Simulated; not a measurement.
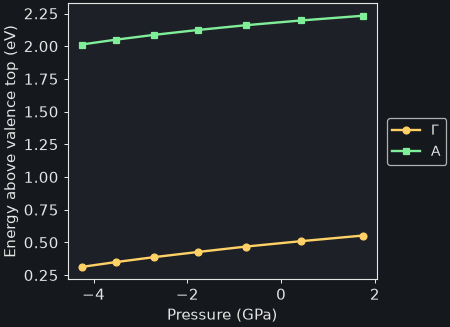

Lowest conduction level at each named k point, counted from the valence-band top at Γ.

System: wurtzite CdSe, space group P6_3mc, 4 atoms in the cell. The cell is scaled at fixed shape and fractional positions. At 28.10 Å³/atom, a = 4.300 Å, c = 7.020 Å (hexagonal axes). Computed with an electronic-structure code: LDA, all-electron LAPW, no spin polarisation, no spin-orbit coupling, 7×7×4 k mesh, Fermi-Dirac smearing of 0.05 eV.

How does each level move from −4.3 GPa to 1.7 GPa?

Answer. Γ rises by 0.24 eV and A rises by 0.22 eV.

What are the pressure coefficients?

Answer. Straight lines through the points have slopes of +40 at Γ and +36 at A (meV per GPa).

Which of these conduction levels is lowest, and does that change?

Answer. The lowest is the one at Γ, over the whole range, so among these points the gap stays direct.

The values:
| pressure | Γ (eV) | A (eV) | volume (Å³/atom) |
| --- | --- | --- | --- |
| −4.3 GPa | 0.31 | 2.01 | 29.79 |
| −3.5 GPa | 0.35 | 2.05 | 29.23 |
| −2.7 GPa | 0.39 | 2.09 | 28.66 |
| −1.8 GPa | 0.43 | 2.12 | 28.10 |
| −0.7 GPa | 0.47 | 2.16 | 27.54 |
| 0.4 GPa | 0.51 | 2.20 | 26.98 |
| 1.7 GPa | 0.55 | 2.23 | 26.42 |

Spin-orbit coupling is left out, which matters for Se. LDA, GGA and most meta-GGA functionals understate gaps.

Wall times with 4 atoms in the input: LDA single point (6 runs), 34 to 37 s each on 2 threads of Arm Neoverse V1; LDA band structure, 66 s on 2 threads of Intel Xeon at 2.5 GHz (Skylake/Cascade Lake). Each time covers all that its run computed. The hosts were shared, so the times are rough. The program was a development build.
